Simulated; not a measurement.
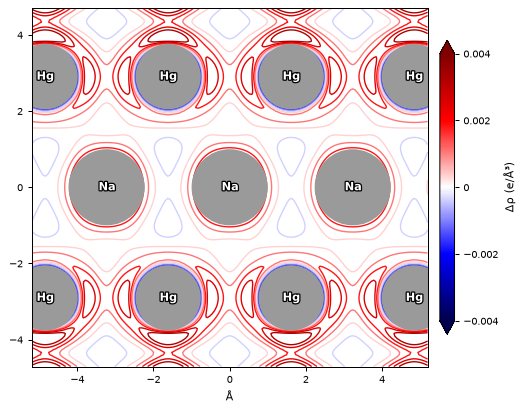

NaHg2: difference of two self-consistent densities at the same geometry, ρ(LDA) − ρ(PBE), on the (110) plane of the conventional cell. Grey discs cover the cores, where the PAW densities can't be compared. Cores are masked to 1.0 Å (Na) and 0.9 Å (Hg).

Space group P6/mmm. Spin-orbit coupling, left out here, splits and shifts the levels of such heavy elements, by tenths of an eV up to several eV.

Both runs: unnamed code, scalar-relativistic, plane waves and PAW, same cutoff, k-points and PAW files (made with PBE).

```cif
data_structure
_symmetry_space_group_name_H-M 'P 1'
_symmetry_Int_Tables_number 1
_cell_length_a 5.0290
_cell_length_b 5.0290
_cell_length_c 3.2304
_cell_angle_alpha 90.000
_cell_angle_beta 90.000
_cell_angle_gamma 120.000
_cell_volume 70.75
loop_
_atom_site_label
_atom_site_type_symbol
_atom_site_fract_x
_atom_site_fract_y
_atom_site_fract_z
_atom_site_occupancy
Na1 Na 0.00000 0.00000 0.00000 1
Hg1 Hg 0.33333 0.66667 0.50000 1
Hg2 Hg 0.66667 0.33333 0.50000 1
```

Question: What differs between the two levels of theory?

Answer: Against PBE, and outside the masked cores, the largest gain, 0.004 e/Å³, lies 1.0 Å from a mercury nucleus, and the largest loss, 0.001 e/Å³, lies 2.2 Å from a mercury nucleus and 2.5 Å from a sodium one. Bader charges are Na +0.79 and Hg −0.39 e with PBE and Na +0.78 and Hg −0.39 e with LDA. Among metals such charges hang on how the charge between the atoms is shared out. At this volume the pressure is 3 GPa with PBE and −2 GPa with LDA.

Time and hardware: of two timed runs behind this (inputs of 3 atoms), the shorter needed 17 s of wall time and the longer 18 s, on one thread of Arm Neoverse V1. Launch command: `dft run input.yaml --threads 1 --pin off --max-ram 2560MiB --backend cpu --events-out ev --progress --plain --runs-dir out`. The hosts were shared, and the program was a development build.
